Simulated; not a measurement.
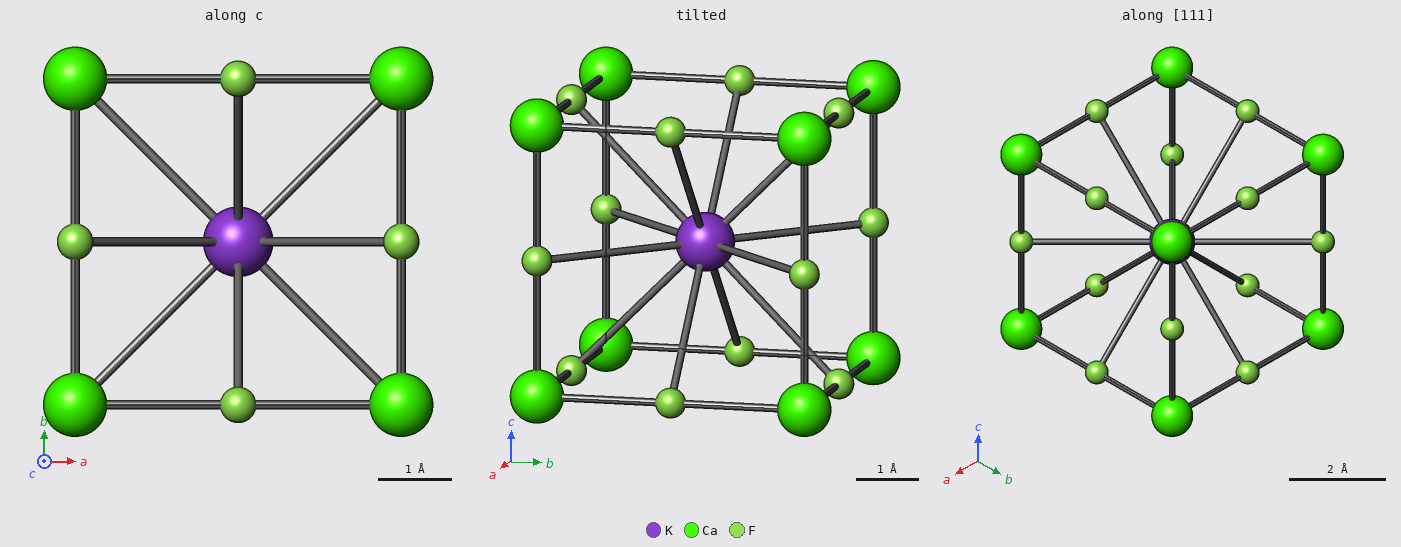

Crystal structure, ball-and-stick style, seen along the c axis, slightly off an axis and along [111]. Lines trace the edges of the conventional unit cell.

**Determine the stoichiometry.**

KCaF3. The cell holds 1 K, 1 Ca, 3 F, counting shared atoms by their share.

**What lattice type does the structure have?**

Primitive cubic.

**Which of the 230 space groups is it?**

Pm-3m (No. 221), with K on 1b, Ca on 1a and F on 3d.

**Identify the structure type.**

Cubic perovskite.

**Describe the bonded network.**

The bonds build a three-dimensional framework.

Origin of the cell: a structure listed in the Materials Project. This is the structure after a relaxation with DFT PBE, scalar-relativistic, plane waves, PAW.

The PBE cell relaxation behind this (5 atoms in its input) took 1.6 s of wall time on 8 threads of Arm Neoverse V1, with a peak memory of 0.43 GiB. The host was shared with other jobs. The program was a development build.
